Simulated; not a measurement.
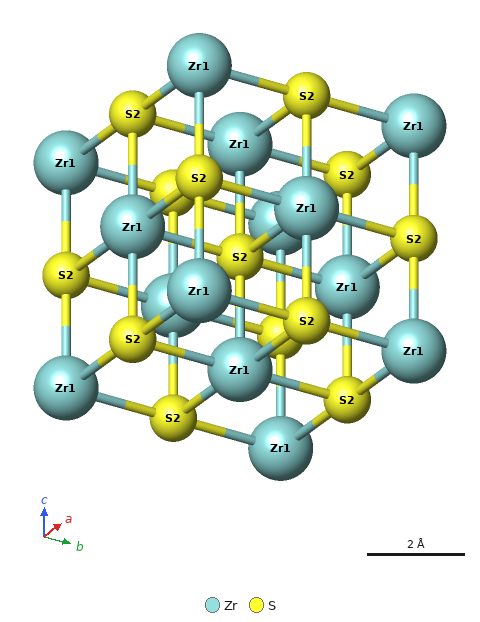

Fig. 1: The input geometry of the first run (ball-and-stick view of the cell 4 times as large as that of the calculation, set on its symmetry axes, seen at an oblique angle; atoms are numbered from 1 in the order of the input). An atom can appear more than once, as a periodic image. Near neighbours in the periodic cell (some may lie outside the picture): Zr has 6 S at 2.62 Å; S has 6 Zr at 2.62 Å.

# Two runs on ZrS

System: ZrS (Fm-3m, 2 atoms in the cell).
Method of the first run: DFT PBEsol, scalar-relativistic, plane waves, PAW, no spin polarisation.

The structure derives from an entry of the Crystallography Open Database. Text and figures count atoms from 1; the logs count them from 0 in places.

### Input, the first run
```yaml
crystal:
  lattice:
    - [0.0, 2.625, 2.625]
    - [2.625, 0.0, 2.625]
    - [2.625, 2.625, 0.0]
  atoms:
    - { symbol: Zr, position: [0.0, 0.0, 0.0] }
    - { symbol: S, position: [0.5, 0.5, 0.5] }
basis:
  ecutwfc: 150
kpoints:
  mp_grid: { grid: [14, 14, 14] }
hamiltonian:
  xc: pbesol
scf:
  occupations: { method: gaussian, width: 0.1 }
output:
  forces: true
  stress: true
  eigenvalues: true
```

Launched with:
```bash
dft run input.yaml --threads 1 --pin off --max-ram 2560MiB --backend cpu --events-out ev --progress --plain --runs-dir out
```

Hardware: 1 thread of Intel Xeon @ 2.50GHz (Skylake/Cascade Lake), 192 GiB of memory available, shared host.

### Output, shortened to warnings, some set-up lines, iterations and results (the first run)
```
Warning: basis.ecutwfc = 150 eV is below the records' recommended 420 eV, and the density's cutoff is lower with it unless basis.ecutrho_ratio is high enough to keep the records' density cutoff: compare with a run at a higher cutoff
Basis set: ecut = 150 eV, 169 PW (Γ), exchange–correlation on 30×30×30 points (8 copies of the dense FFT grid, shifted against one another)
Symmetry: 48 space group operations
k-points: 104 of 2744
Initial density: superposition of atomic densities (neutral atoms: chi_scale 0, normalization atom), corrected by the library's trained network
[...]
SCF iter   1: F=—  HF=-5009.014121 eV  |F-HF|=—  |Δ(HF+E_count)|=         —  Δρ=7.97e-2  dr2=1.31e0  ethr=1.77e-3  ⟨swp⟩=5.0  Hψ=16650  notcnv=0  defer=12
SCF iter   2: F=—  HF=-5008.593123 eV  |F-HF|=—  |Δ(HF+E_count)|=   4.21e-1  Δρ=4.28e-2  dr2=3.68e-1  ethr=1.77e-3  ⟨swp⟩=2.9  Hψ=4037  notcnv=0  defer=272
SCF iter   3: F=—  HF=-5008.423370 eV  |F-HF|=—  |Δ(HF+E_count)|=   1.70e-1  Δρ=1.70e-3  dr2=8.48e-4  ethr=1.77e-3  ⟨swp⟩=2.0  Hψ=2966  notcnv=0  defer=272
SCF iter   4: F=—  HF=-5008.423563 eV  |F-HF|=—  |Δ(HF+E_count)|=   1.93e-4  Δρ=1.75e-4  dr2=5.87e-6  ethr=4.71e-6  ⟨swp⟩=2.0  Hψ=2455  notcnv=0  defer=283
SCF iter   5: F=—  HF=-5008.423557 eV  |F-HF|=—  |Δ(HF+E_count)|=   5.48e-6  Δρ=4.98e-5  dr2=1.32e-6  ethr=3.26e-8  ⟨swp⟩=2.9  Hψ=2763  notcnv=0  defer=285
SCF iter   6: F=—  HF=-5008.423557 eV  |F-HF|=—  |Δ(HF+E_count)|=   2.11e-7  Δρ=1.67e-5  dr2=1.23e-7  ethr=7.36e-9  ⟨swp⟩=2.0  Hψ=1976  notcnv=0  defer=285
SCF iter   7: F=-5008.423557 eV  HF=-5008.423557 eV  |F-HF|=5.25e-9  |Δ(HF+E_count)|=   2.93e-8  Δρ=4.60e-6  dr2=9.00e-9  ethr=5.56e-10  ⟨swp⟩=6.9  Hψ=6005  notcnv=0
SCF 1 converged in 7 iterations: F = -5008.423557 eV  dr2 = 9.00e-9
SCF converged after 7 iterations
Free energy (F): -5008.423557 eV
Harris-Foulkes:  -5008.423557 eV  (|F-HF|=5.25e-9)
Internal energy: -5008.416781 eV  (E = F + TS)
E sigma→0 (E₀):  -5008.420169 eV
Entropy (-TS):   -0.006776 eV (-3.388 meV/atom)
Fermi energy:    14.798224 eV
--- Per-component energies (eV) ---
  E_band       = -79.748629
  E_kinetic    = 430.916157
  E_local      = -667.931308  (includes V_loc(G=0)·N_el)
  E_nonlocal   = 104.848946
  E_hartree    = 204.945763
  E_xc         = -255.337972
  E_vxc        = -276.741504  (∫ρ·V_xc dr)
  E_paw        = -3479.106768  (= ΣΔE_a)
  E_vpaw       = -80.733717  (= ΣTr[D̂ρ^β])
  E_aug_tail   = 0.000197  (compensation charges beyond the density's cutoff)
  E_ewald      = -1346.979466
  E_core_change = 0.227670  (= ΣΔE_core)
  E_smearing   = -0.006776  (= −TS)
  E_closure    = 0.000000  (closes the sum)
  Σ components = -5008.423557   (vs F -5008.423557, Δ=0.00e0)
--- Forces (eV/Å), atoms counted from 1 ---
  atom   1  Zr    -0.00000000    -0.00000000    -0.00000000
  atom   2  S      0.00000000     0.00000000     0.00000000
  max |Σ_I F_I| component: 1.18e-30 eV/Å
--- Stress (GPa, compression-positive) ---
      -12.784694       0.000000      -0.000000
        0.000000     -12.784694      -0.000000
       -0.000000      -0.000000     -12.784694
  P = ⅓ Tr σ = -12.7847 GPa (-127.847 kbar)
```

For the second run the input was changed thus:
```diff
-  ecutwfc: 150
+  ecutwfc: 600
```

How does the second run compare with the first run?

The free energy of the second run is 4073.4 meV per atom lower, which measures how much it depends on this numerical setting. The pressure goes from −12.78 to −6.44 GPa. More plane waves can only lower the energy of a fixed Hamiltonian, so the higher cutoff gives the lower value. The lower cutoff gives the lower pressure, as an incomplete plane-wave basis does (Pulay stress). The SCF takes 6 iterations against 7. The plane waves at Γ go from 169 to 1243. On the same kind of shared host the second run took about 2.1 times as long.

### Output, shortened to warnings, some set-up lines, iterations and results (the second run)
```
Basis set: ecut = 600 eV, 1243 PW (Γ), exchange–correlation on 60×60×60 points (8 copies of the dense FFT grid, shifted against one another)
Symmetry: 48 space group operations
k-points: 104 of 2744
Initial density: superposition of atomic densities (neutral atoms: chi_scale 0, normalization atom), corrected by the library's trained network
[...]
SCF iter   1: F=—  HF=-5016.574055 eV  |F-HF|=—  |Δ(HF+E_count)|=         —  Δρ=3.90e-3  dr2=6.70e-3  ethr=1.77e-3  ⟨swp⟩=5.2  Hψ=17100  notcnv=0
SCF iter   2: F=—  HF=-5016.571159 eV  |F-HF|=—  |Δ(HF+E_count)|=   2.90e-3  Δρ=2.53e-3  dr2=2.75e-3  ethr=3.72e-5  ⟨swp⟩=1.5  Hψ=2716  notcnv=0
SCF iter   3: F=—  HF=-5016.570384 eV  |F-HF|=—  |Δ(HF+E_count)|=   7.75e-4  Δρ=5.24e-4  dr2=6.36e-5  ethr=1.53e-5  ⟨swp⟩=2.6  Hψ=2270  notcnv=0
SCF iter   4: F=—  HF=-5016.570371 eV  |F-HF|=—  |Δ(HF+E_count)|=   1.34e-5  Δρ=2.02e-4  dr2=9.70e-6  ethr=3.53e-7  ⟨swp⟩=2.8  Hψ=2427  notcnv=0
SCF iter   5: F=—  HF=-5016.570371 eV  |F-HF|=—  |Δ(HF+E_count)|=   1.36e-8  Δρ=3.79e-5  dr2=6.50e-7  ethr=5.39e-8  ⟨swp⟩=2.2  Hψ=2316  notcnv=0
SCF iter   6: F=-5016.570371 eV  HF=-5016.570371 eV  |F-HF|=2.42e-9  |Δ(HF+E_count)|=   1.18e-7  Δρ=5.84e-6  dr2=1.27e-8  ethr=5.56e-10  ⟨swp⟩=7.3  Hψ=8495  notcnv=0
SCF 1 converged in 6 iterations: F = -5016.570371 eV  dr2 = 1.27e-8
SCF converged after 6 iterations
Free energy (F): -5016.570371 eV
Harris-Foulkes:  -5016.570371 eV  (|F-HF|=2.42e-9)
Internal energy: -5016.562704 eV  (E = F + TS)
E sigma→0 (E₀):  -5016.566538 eV
Entropy (-TS):   -0.007667 eV (-3.833 meV/atom)
Fermi energy:    14.481908 eV
--- Per-component energies (eV) ---
  E_band       = -74.011835
  E_kinetic    = 443.643487
  E_local      = -699.923605  (includes V_loc(G=0)·N_el)
  E_nonlocal   = 109.510793
  E_hartree    = 219.849080
  E_xc         = -258.553598
  E_vxc        = -280.438268  (∫ρ·V_xc dr)
  E_paw        = -3484.337066  (= ΣΔE_a)
  E_vpaw       = -86.504739  (= ΣTr[D̂ρ^β])
  E_aug_tail   = 0.000002  (compensation charges beyond the density's cutoff)
  E_ewald      = -1346.979466
  E_core_change = 0.227670  (= ΣΔE_core)
  E_smearing   = -0.007667  (= −TS)
  E_closure    = 0.000000  (closes the sum)
  Σ components = -5016.570371   (vs F -5016.570371, Δ=0.00e0)
--- Forces (eV/Å), atoms counted from 1 ---
  atom   1  Zr    -0.00000000     0.00000000    -0.00000000
  atom   2  S      0.00000000    -0.00000000     0.00000000
  max |Σ_I F_I| component: 3.68e-30 eV/Å
--- Stress (GPa, compression-positive) ---
       -6.438236       0.000000      -0.000000
       -0.000000      -6.438236       0.000000
       -0.000000       0.000000      -6.438236
  P = ⅓ Tr σ = -6.4382 GPa (-64.382 kbar)
```

### The two runs side by side

| quantity | the first run | the second run |
| --- | --- | --- |
| outcome | converged | converged |
| free energy per atom (eV) | −2504.2118 | −2508.2852 |
| energy per atom, smearing taken to zero (eV) | −2504.2101 | −2508.2833 |
| gap on the mesh (eV) | 0.00 | 0.00 |
| pressure (GPa) | −12.78 | −6.44 |
| largest force (eV/Å) | 0.000 | 0.000 |
| SCF iterations | 7 | 6 |
| irreducible k-points | 104 | 104 |
| plane waves at Γ | 169 | 1243 |
| wall time (shared host) | 3.7 s | 7.8 s |

For the first run: Warnings: the cutoff is below the recommended one. For the second run: The cell is under a tension of 6.4 GPa at this level, so it is not at its volume of zero pressure.
